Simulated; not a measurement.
Ta: geometry relaxation (part 2 of 2)

The same run, continued: Ta (slab, 3 atoms in the cell); DFT PBEsol, scalar-relativistic, plane waves, PAW, PAW set soft_1, no spin polarisation; cutoff 420 eV, 10×10×1 k-mesh, Gaussian smearing of 0.1 eV. The structure derives from an entry of the Crystallography Open Database. The input holds or restrains some coordinates.

Geometry of the input (Å; fractional positions):
```
2.9525  0.0000  0.0000
0.0000  2.9525  0.0000
0.0000  0.0000  18.1754
Ta 0.5000  0.5000  0.3851
Ta 0.0000  0.0000  0.5000
Ta 0.5000  0.5000  0.6149
```

**Log, continued**
```
SCF iter   1: F=—  HF=-29418.499282 eV  |F-HF|=—  |Δ(HF+E_count)|=         —  Δρ=3.79e-3  dr2=1.63e-1  ethr=3.92e-4  p=0.000 e·Å  D=1.64e-4 V/Å  ΔV_dip=-0.00 eV  dr2_dipole=3.40e-2  V_vac-E_F(+/−)=4.67/4.67 eV  ⟨swp⟩=1.2  Hψ=1829  notcnv=0  defer=4
efield: sawtooth ramp at fractional position 0.9800 (handed on by an earlier solve), width 0.0400; the density the first Hamiltonian is built on has a dipole p = 0.000 e·Å; the dipole correction subtracts the counter field D = 1.64e-4 V/Å, which shifts the + side's vacuum level by -0.00 eV against the − side's; the planar-averaged density in the ramp window peaks in size at 6.7e-6 e/Å³
preconditioner: auto → LDOS  [metal: Δε(μ)=0.045 eV  Ē_g=3.390 eV  σ=0.100 eV  W_gap=0.24  n_scr=24 (ndim 8)  ℏωp=11.4 eV  f_vac=0.528  D(μ)=4.41/eV (n_scr^D=32)  β→1.0]
SCF iter   2: F=—  HF=-29418.490407 eV  |F-HF|=—  |Δ(HF+E_count)|=   8.88e-3  Δρ=1.20e-3  dr2=1.12e-2  ethr=3.92e-4  p=-0.000 e·Å  D=-1.16e-4 V/Å  ΔV_dip=0.00 eV  dr2_dipole=2.93e-3  V_vac-E_F(+/−)=4.71/4.71 eV  ⟨swp⟩=1.7  Hψ=550  notcnv=0  defer=4
SCF iter   3: F=—  HF=-29418.489803 eV  |F-HF|=—  |Δ(HF+E_count)|=   6.04e-4  Δρ=6.37e-4  dr2=2.81e-3  ethr=2.88e-5  p=0.000 e·Å  D=1.86e-4 V/Å  ΔV_dip=-0.00 eV  dr2_dipole=3.01e-4  V_vac-E_F(+/−)=4.68/4.69 eV  ⟨swp⟩=2.9  Hψ=970  notcnv=0  defer=4
SCF iter   4: F=—  HF=-29418.489459 eV  |F-HF|=—  |Δ(HF+E_count)|=   3.44e-4  Δρ=1.26e-4  dr2=6.27e-5  ethr=7.21e-6  p=-0.000 e·Å  D=-1.71e-4 V/Å  ΔV_dip=0.00 eV  dr2_dipole=5.15e-6  V_vac-E_F(+/−)=4.69/4.69 eV  ⟨swp⟩=2.7  Hψ=840  notcnv=0  defer=4
SCF iter   5: F=—  HF=-29418.489486 eV  |F-HF|=—  |Δ(HF+E_count)|=   2.64e-5  Δρ=3.64e-5  dr2=3.59e-6  ethr=1.61e-7  p=-0.000 e·Å  D=-5.80e-5 V/Å  ΔV_dip=0.00 eV  dr2_dipole=8.19e-7  V_vac-E_F(+/−)=4.69/4.69 eV  ⟨swp⟩=3.0  Hψ=951  notcnv=0  defer=4
SCF iter   6: F=—  HF=-29418.489486 eV  |F-HF|=—  |Δ(HF+E_count)|=   8.08e-7  Δρ=1.30e-5  dr2=2.91e-7  ethr=9.21e-9  p=-0.000 e·Å  D=-3.34e-5 V/Å  ΔV_dip=0.00 eV  dr2_dipole=3.15e-8  V_vac-E_F(+/−)=4.69/4.69 eV  ⟨swp⟩=2.7  Hψ=845  notcnv=0  defer=4
SCF iter   7: F=-29418.489487 eV  HF=-29418.489487 eV  |F-HF|=9.01e-9  |Δ(HF+E_count)|=   1.52e-7  Δρ=4.11e-6  dr2=4.54e-8  ethr=2.56e-10  p=0.000 e·Å  D=2.90e-6 V/Å  ΔV_dip=-0.00 eV  dr2_dipole=3.13e-10  V_vac-E_F(+/−)=4.69/4.69 eV  ⟨swp⟩=9.1  Hψ=2441  notcnv=0
SCF 3 converged in 7 iterations: F = -29418.489487 eV  dr2 = 4.54e-8
relax step   3: F+E_penalty+E_count = -29418.48948654 eV  Δ(F+E_penalty+E_count) = -1.616e-3 eV  max|allowed force component| = 1.172e-3 eV/Å  Δτ_max = 0.0308 Å  (7 SCF iters, accepted)
```

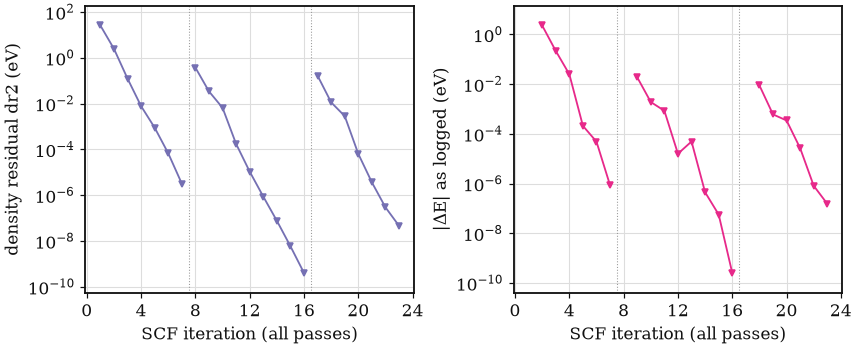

Figure 1. Convergence of the self-consistent field: density residual dr2 and size of the energy change against the SCF iteration. The dotted lines part the SCF passes of the relaxation: geometry steps, rejected trials and re-solves on a re-selected basis. The passes take 7, 9 and 7 iterations.

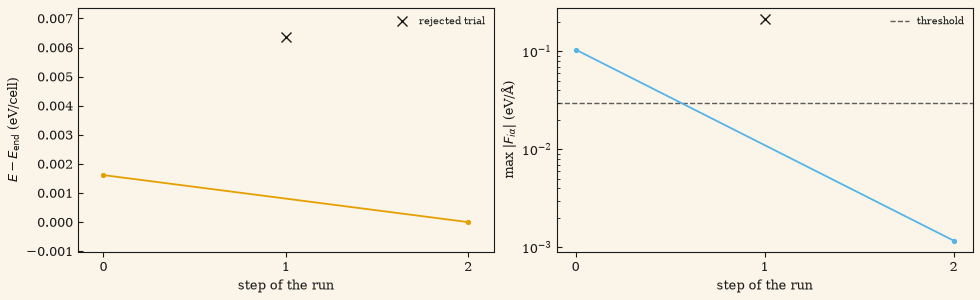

Figure 2. Progress of the restrained relaxation, step by step (the first geometry is step 0 here and step 1 in the log).

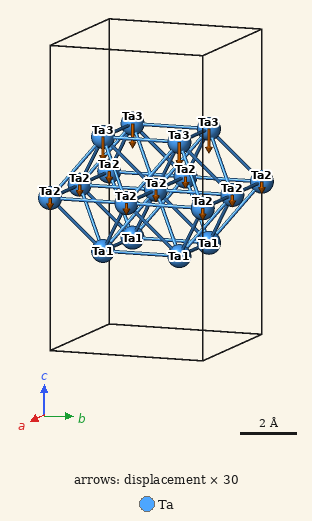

Figure 3. The starting structure with the displacements as orange arrows, magnified 30 times (ball-and-stick view of the 2 × 2 repeat of the cell, with the vacuum cut short, seen slightly off an axis). After 2 geometry steps the energy has fallen by 1.6 meV per cell of the calculation. Largest force component: 0.1 eV/Å at the start, 0.0012 eV/Å at the end. The line search rejected the trial step at point 1 (counted from 0) and went back. The atom that moves furthest is Ta3 (0.031 Å). The cell doesn't change. Distances before and after: Ta1–Ta2 2.952 → 2.942 Å. (Atoms are counted from 1 in the order of the input.)

```
SCF converged after 7 iterations
Free energy (F): -29418.489487 eV
Harris-Foulkes:  -29418.489487 eV  (|F-HF|=9.01e-9)
Internal energy: -29418.465736 eV  (E = F + TS)
E sigma→0 (E₀):  -29418.477611 eV
Entropy (-TS):   -0.023751 eV (-7.917 meV/atom)
Fermi energy:    3.605332 eV
Dipole field:    D = 0.000030 V/Å  (p = 0.000026 e·Å, saw-weighted, corrected)
Work function:   Φ+ = 4.6850 eV   Φ− = 4.6856 eV
Levels:          The Fermi level and band energies are counted from a zero that moves with the ramp; work functions are not
--- Per-component energies (eV) ---
  E_band       = -920.787883
  E_kinetic    = 1170.914236
  E_local      = -23011.884014  (includes V_loc(G=0)·N_el)
  E_nonlocal   = -26.317787
  E_hartree    = 10976.566722
  E_xc         = -950.387382
  E_vxc        = -692.507542  (∫ρ·V_xc dr)
  E_paw        = -24543.176822  (= ΣΔE_a)
  E_vpaw       = -314.098523  (= ΣTr[D̂ρ^β])
  E_aug_tail   = 0.000292  (compensation charges beyond the density's cutoff)
  E_efield     = 0.000000  (sawtooth field / dipole correction)
  E_vefield    = 0.000018  (∫n·V_field dr)
  E_ewald      = 6965.177881
  E_core_change = 0.641138  (= ΣΔE_core)
  E_smearing   = -0.023751  (= −TS)
  E_closure    = 0.000000  (closes the sum)
  Σ components = -29418.489487   (vs F -29418.489487, Δ=0.00e0)
--- Forces (eV/Å), atoms counted from 1 ---
  atom   1  Ta     0.00000000     0.00000000     0.00049511
  atom   2  Ta    -0.00000000     0.00000000    -0.00117179
  atom   3  Ta     0.00000000     0.00000000     0.00070173
  max |Σ_I F_I| component: 2.50e-5 eV/Å
--- Band table (eV; the first three rows and the last of 21) ---
  k-point 0: bands = ["-64.4050", "-64.3942", "-64.1694", "-31.2104", "-30.9625", "-30.6260", "-30.6260", "-30.5286", "-30.5286", "-30.4018", "-30.3042", "-30.3042", "-3.9867", "-1.8549", "-0.9783", "0.2325", "1.5236", "3.0209", "3.2108", "3.2218", "4.3296", "4.3296", "5.4086", "5.8355"]
  k-point 1: bands = ["-64.4009", "-64.3910", "-64.1671", "-31.1936", "-30.9795", "-30.6685", "-30.6185", "-30.6145", "-30.5236", "-30.3754", "-30.3579", "-30.3057", "-3.7292", "-1.6319", "-0.7450", "0.4152", "1.6525", "3.0203", "3.1837", "3.2548", "4.3402", "4.3806", "4.9449", "5.4509"]
  k-point 2: bands = ["-64.3899", "-64.3827", "-64.1612", "-31.1546", "-31.0426", "-30.7875", "-30.7769", "-30.5828", "-30.5103", "-30.4774", "-30.3654", "-30.3113", "-3.0270", "-1.1201", "-0.2294", "0.9671", "2.0560", "2.7713", "3.0384", "3.6536", "4.0470", "4.4747", "4.5945", "5.2132"]
  k-point 20: bands = ["-64.3279", "-64.3278", "-64.1122", "-31.2354", "-31.2354", "-31.0508", "-31.0508", "-30.8353", "-30.8257", "-30.7478", "-30.7478", "-30.5363", "-0.6017", "-0.3213", "0.5620", "0.5620", "0.7528", "2.6376", "2.6376", "5.3213", "5.9609", "5.9609", "7.2237", "7.4748"]
--- Relaxed structure (3 steps of the walk, 2 accepted, 0 SCFs on fresh bases) ---
  F+E_penalty+E_count = -29418.48948654 eV   max|allowed force component| = 1.172e-3 eV/Å
  atoms:
    - { symbol: Ta, position: [0.5, 0.5, 0.3851360515] }
    - { symbol: Ta, position: [3.261578868118609e-35, 0.0, 0.4991603941411202] }
    - { symbol: Ta, position: [0.5, 0.5, 0.6131702572402881] }
```

**Trajectory as extended XYZ (Å, eV, eV/Å), 3 frames, from step=1 to step=3**
```
3
Lattice="2.9525 0.0000 0.0000 0.0000 2.9525 0.0000 0.0000 0.0000 18.1754" Properties=species:S:1:pos:R:3:forces:R:3 step=1 energy=-29418.48787
Ta    1.4762    1.4762    7.0000    0.0000   0.0000   0.1041
Ta    0.0000    0.0000    9.0877    0.0000   0.0000   0.0001
Ta    1.4762    1.4762   11.1754    0.0000   0.0000  -0.1042
3
Lattice="2.9525 0.0000 0.0000 0.0000 2.9525 0.0000 0.0000 0.0000 18.1754" Properties=species:S:1:pos:R:3:forces:R:3 step=2 energy=-29418.48313 accepted=F
Ta    1.4762    1.4762    7.0000    0.0000   0.0000  -0.2057
Ta    0.0000    0.0000    9.0432    0.0000   0.0000  -0.0102
Ta    1.4762    1.4762   11.0842    0.0000   0.0000   0.2159
3
Lattice="2.9525 0.0000 0.0000 0.0000 2.9525 0.0000 0.0000 0.0000 18.1754" Properties=species:S:1:pos:R:3:forces:R:3 step=3 energy=-29418.48949
Ta    1.4762    1.4762    7.0000    0.0000   0.0000   0.0005
Ta    0.0000    0.0000    9.0724    0.0000   0.0000  -0.0012
Ta    1.4762    1.4762   11.1446    0.0000   0.0000   0.0007
```

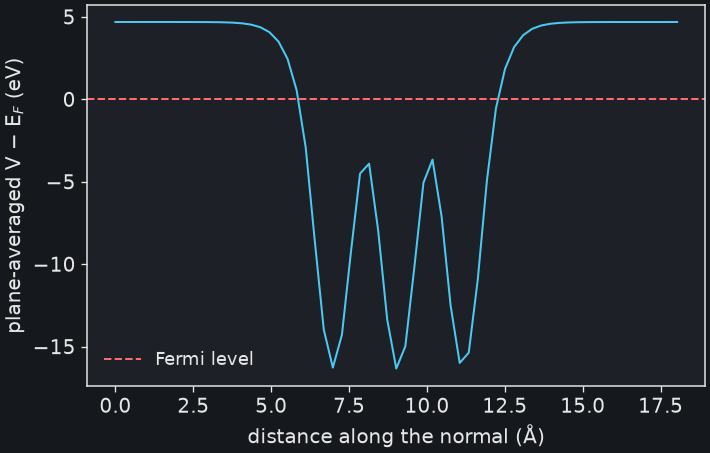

Figure 4. Plane average of the electrostatic potential energy of an electron across the cell, from the Fermi level. The vacuum level lies 4.69 eV above the Fermi level.

**Key numbers**

| quantity | value |
| --- | --- |
| outcome | converged under the restraints of the input |
| electrons treated | 39 |
| free energy | −29418.4895 eV |
| work function, top face | 4.69 eV |
| work function, bottom face | 4.69 eV |
| Fermi energy | 3.605 eV |
| gap on the k-point mesh | none (metallic) |
| final volume | 158.43 Å³ |
| work function (upper face) | 4.69 eV |
| largest force (length of the vector) at the end, held atoms and coordinates included | 0.001 eV/Å |
| wall time | 27 s |
| peak memory | 0.36 GiB |

**Notes**

Warnings of the run: the PAW datasets were made with another functional. Spin–orbit coupling is left out, which matters for Ta.

Hardware: one thread of Arm Neoverse V1. The host was shared, and the program was a development build.
